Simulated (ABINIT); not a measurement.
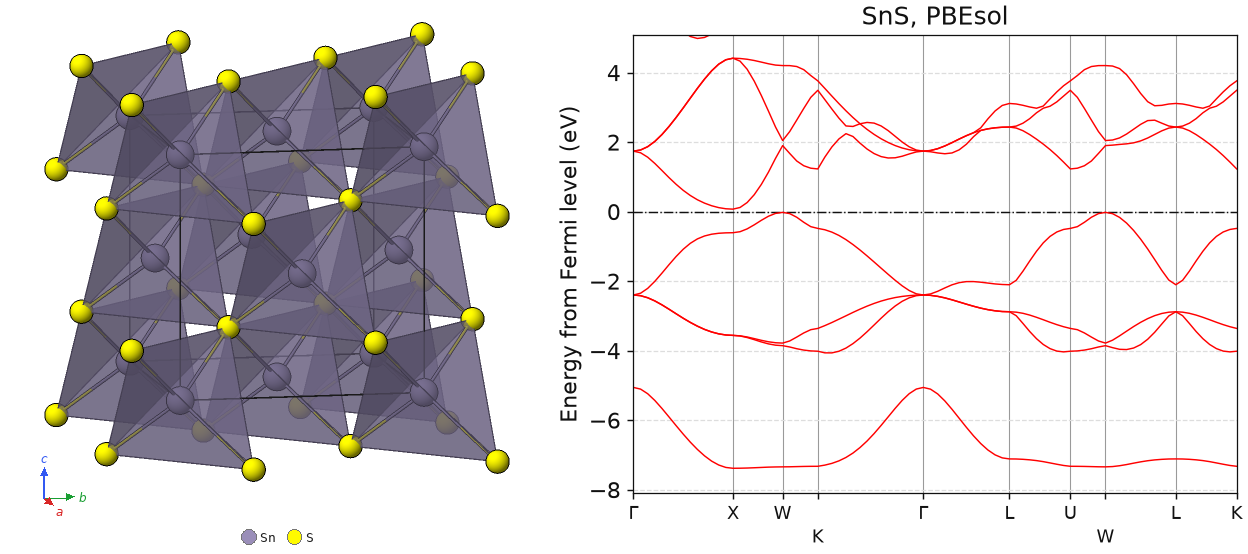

Band structure, beside the structure. Energies are counted from the Fermi level. The path runs straight from each named point to the next.

Calculation on zincblende SnS, space group F-43m, 2 atoms in the primitive cell; cubic a = 6.530 Å.

Level of theory: PBEsol, JTH PAW PBE v2.0, no spin polarisation, no spin-orbit coupling, 7×7×7 k mesh, 599 eV cutoff, Fermi-Dirac smearing of 0.05 eV; code ABINIT 10.8.3 (patched build).

Read off the fundamental gap and say whether it is direct.

Answer. The bands leave a gap. The gap along this path is 0.09 eV and indirect, from the valence-band top at W to the conduction-band bottom at X; the smallest direct gap is 0.68 eV, at X. It is not wide against the smearing used.

How much do the top valence band and the lowest conduction band disperse along the path?

Answer. The top valence band spans 2.4 eV and the lowest conduction band 2.4 eV.

What are the direct gaps at Γ, L and X?

Answer. The direct gaps are 4.14 eV at Γ, 4.54 eV at L and 0.68 eV at X.

How many bands meet at the valence-band top?

Answer. The top valence level at W is a single band, not degenerate (spin aside).

The PAW data sets were made with another functional. Spin-orbit coupling is left out, which matters for Sn. LDA, GGA and most meta-GGA functionals understate gaps. The usual form of SnS is layered orthorhombic.

Cost: the PBEsol band structure behind this (2 atoms in its input) took 1.7 min of wall time on one thread of Intel Xeon Platinum 8488C (Sapphire Rapids). The command was `abinit run.abi > log 2>&1`. The host was shared with other jobs.
